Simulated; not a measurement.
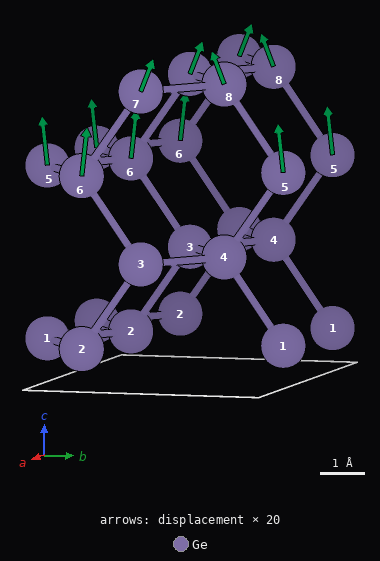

This is a constrained relaxation of a slab of composition Ge (cut from the Fd-3m phase). The starting structure is drawn; green arrows show the displacements, 20 times their true length.

A ball-and-stick model of the 2 × 1 repeat of the cell, outlined in the plane, without the vacuum, seen slightly off an axis.

Case: clean slab, lower half held. The slab is the (1 1 0) face of Ge. 4 atoms are held fixed.

Method: DFT PBEsol, scalar-relativistic, plane waves, PAW.

The input:
```yaml
crystal:
  lattice:
    - [4.0133694117, 0.0, 0.0]
    - [0.0, 5.6757614529, 0.0]
    - [0.0, 0.0, 23.0200541176]
  atoms:
    - { symbol: Ge, position: [0.5, 0.0, 0.3692432675] }
    - { symbol: Ge, position: [0.0, 0.25, 0.3692432675] }
    - { symbol: Ge, position: [0.0, 0.5, 0.4564144225] }
    - { symbol: Ge, position: [0.5, 0.75, 0.4564144225] }
    - { symbol: Ge, position: [0.5, 0.0, 0.5435855775] }
    - { symbol: Ge, position: [0.0, 0.25, 0.5435855775] }
    - { symbol: Ge, position: [0.0, 0.5, 0.6307567325] }
    - { symbol: Ge, position: [0.5, 0.75, 0.6307567325] }
basis:
  ecutwfc: 420
kpoints:
  mp_grid: { grid: [7, 5, 1] }
hamiltonian:
  xc: pbesol
scf:
  occupations: { method: gaussian, width: 0.1 }
output:
  forces: true
  eigenvalues: true
relax:
  adjacent_minimum: "off"
  f_tol: 0.03
  max_steps: 70
  constraints: [{ sites: [0, 1, 2, 3] }]
efield:
  axis: 3
  dipole_correction: true
  ramp_width: 0.04
```

Launched with:
```bash
dft run input.yaml --threads 2 --pin off --max-ram 5120MiB --backend cpu --events-out ev --progress --plain --runs-dir out
```

What did the optimiser do to the structure, and how much energy did it gain?

Answer. The energy falls by 13.7 meV per cell of the calculation in 2 geometry steps. Largest force component left free by the constraints: 0.23 eV/Å at the start, 0.0062 eV/Å at the end. The largest moves, 0.059 Å, are those of Ge5 and Ge6. Ge6 goes along the normal (+c). The cell stays as it was. Near-neighbour distances that change, for instance: Ge3–Ge6 2.458 → 2.502 Å, Ge7–Ge8 2.458 → 2.440 Å, Ge5–Ge8 2.458 → 2.448 Å, Ge5–Ge6 2.458 → 2.465 Å.

Timing: a run of the PBEsol relaxation behind this (8 atoms in its input) needed 93 s (wall time) on 2 threads of Intel Xeon Platinum 8259CL (Skylake/Cascade Lake), with a peak memory of 0.98 GiB. The host was shared, so the time is rough. The program was a development build.
